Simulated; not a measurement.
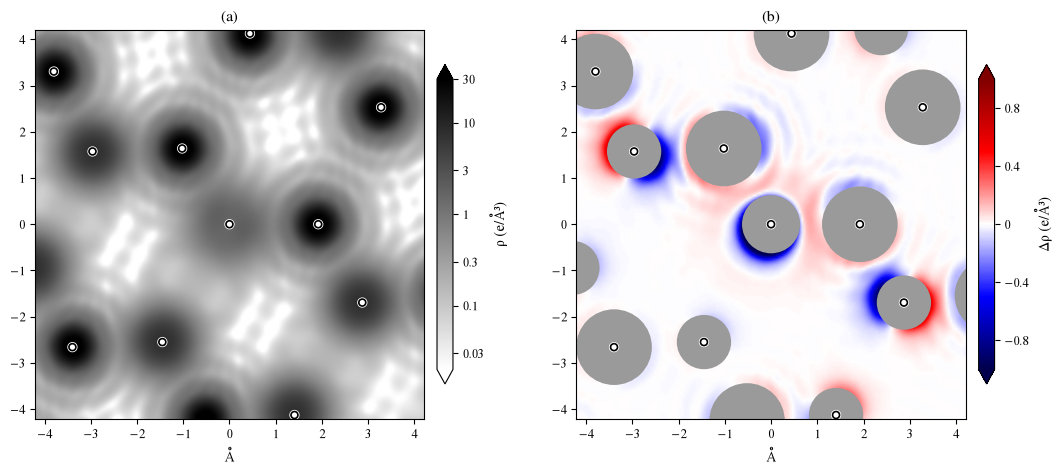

A point defect in ZnO, in a 64-site supercell (relaxed): (a) valence pseudo-density and (b) its difference from the perfect crystal, on a plane through the defect site (centre) and two of its neighbours; periodic copies of the defect may show near the edges. Circles mark nuclei; grey discs cover the cores in (b).

Host space group P4_2/mnm; k mesh 2×2×2, Gaussian smearing of 0.05 eV; spin-polarised. The host cell comes from a database of computed structures, not from a measurement. Periodic copies of the defect are only 8.5 Å apart, so its states may overlap. The defect started at one place with small seeded moments; other sites and spin states weren't tried.

Level of theory: DFT PBE, scalar-relativistic, plane waves, PAW.

> Which defect is it: an oxygen vacancy, a zinc vacancy or C on an oxygen site?

C on an oxygen site: the site holds an atom whose density differs from that of its host twins. Counted by group (filled d shells left out), the cell holds 2 valence electrons fewer than the perfect one, and a moment of 2.0 μB.

Timing: 3 timed runs behind this (inputs of 64 atoms) needed 22 s to 4.7 min of wall time each, on 8 threads of Arm Neoverse V1. Launch command: `dft run input.yaml --threads 8 --pin off --max-ram 16384MiB --backend cpu --events-out ev --progress --plain --runs-dir out`. The machines were shared, and the program was a development build.
